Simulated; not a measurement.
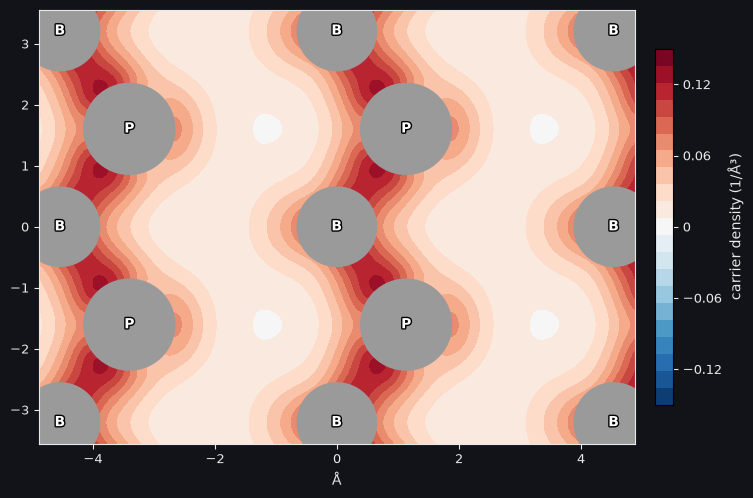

Figure 1: BP. Where the hole sits when 0.5 electron is taken from the 2-atom cell of the calculation (uniform compensating background, atoms fixed); the change of density for each carrier, counted positive where the carrier is: a map on the (011) plane of the conventional cell, with grey discs over the atomic cores. Cores are masked to 0.7 Å (B) and 0.8 Å (P).

Space group F-43m.

Method: DFT r2SCAN, scalar-relativistic, plane waves, PAW.

The plotted fields are those of the smooth pseudo-waves, so they aren't physical inside the PAW spheres.

```
CELL_PARAMETERS angstrom
4.53800 0.00000 0.00000
0.00000 0.00000 -4.53800
0.00000 4.53800 0.00000
ATOMIC_POSITIONS crystal
B 0.50000 0.50000 0.00000
B 0.00000 0.50000 0.50000
B 0.00000 0.00000 0.00000
B 0.50000 0.00000 0.50000
P 0.25000 0.75000 0.25000
P 0.75000 0.75000 0.75000
P 0.75000 0.25000 0.25000
P 0.25000 0.25000 0.75000
```

Question: Where does the doped charge go?

Answer: Summed over atomic cells sized by the Bader volumes, the hole divides as P about 70 % and B about 30 %; these cells fill 30 % (B) and 70 % (P) of the volume, so no element is strongly preferred.
Over the whole cell, outside the cores, it is densest in the shortest B–P contact, between the masked cores.
The counter-flow of charge adds up to under 0.1 e for each carrier.
These are shares of the net change, screening included; the states that take the carrier can be more concentrated.
This is very heavy doping, far beyond the dilute limit.

Run times: 39 s (hole) and 41 s (base cell), on 1 thread of Arm Neoverse N1, with other jobs on the host.
